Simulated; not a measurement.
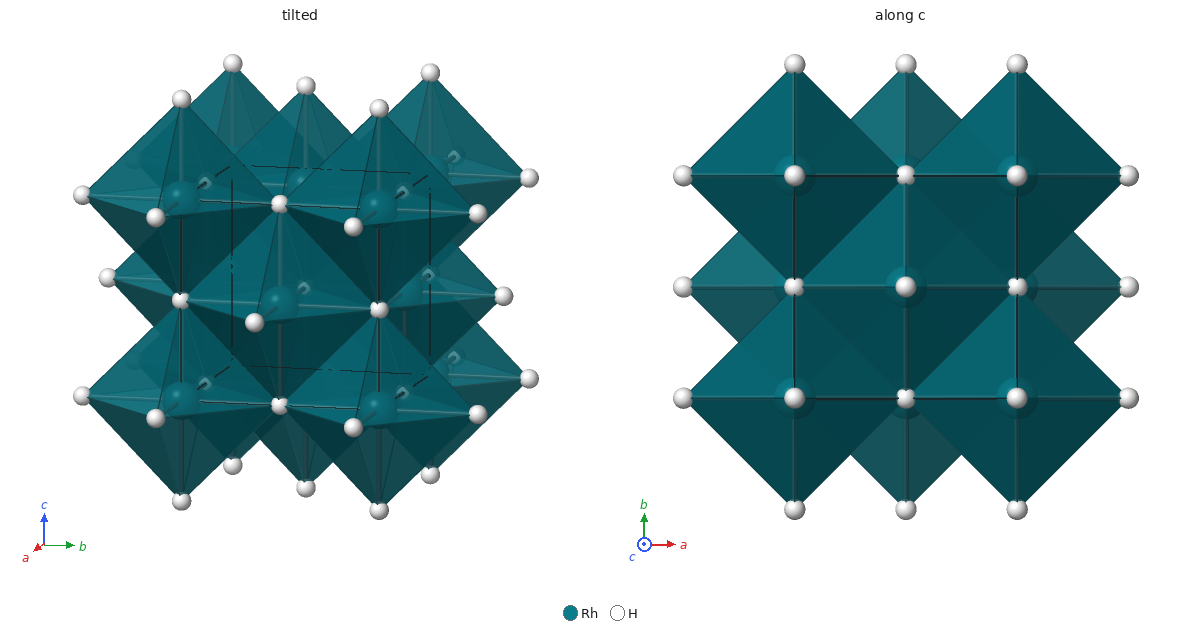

The structure above is drawn in polyhedral style and viewed slightly off an axis and along the c axis. Lines trace the edges of the conventional unit cell. Some neighbours outside the box are added.

The composition is HRh.

**Name the structure type.**

Rock salt (NaCl type).

**What does the coordination shell of Rh look like?**

Six H in an octahedral arrangement. Some metal-metal contacts may not be counted.

**Give the coordination environment of H.**

Each H has six Rh in an octahedral arrangement.

**Is the bonded network molecular, chain-like, layered or three-dimensional?**

The bonds build a three-dimensional framework.

**What shapes are drawn, and how do they link up?**

The polyhedra are RhH6 octahedra; they share corners and edges.

The structure was taken from a structure based on an entry of the Crystallography Open Database. A relaxation with DFT PBE, scalar-relativistic, plane waves, PAW gave the geometry drawn.

Run time: the PBE cell relaxation behind this (2 atoms in its input) took 3.3 s on 2 threads of Arm Neoverse V2, with a peak memory of 0.31 GiB. The host was shared, so the time is rough. The program was a development build.
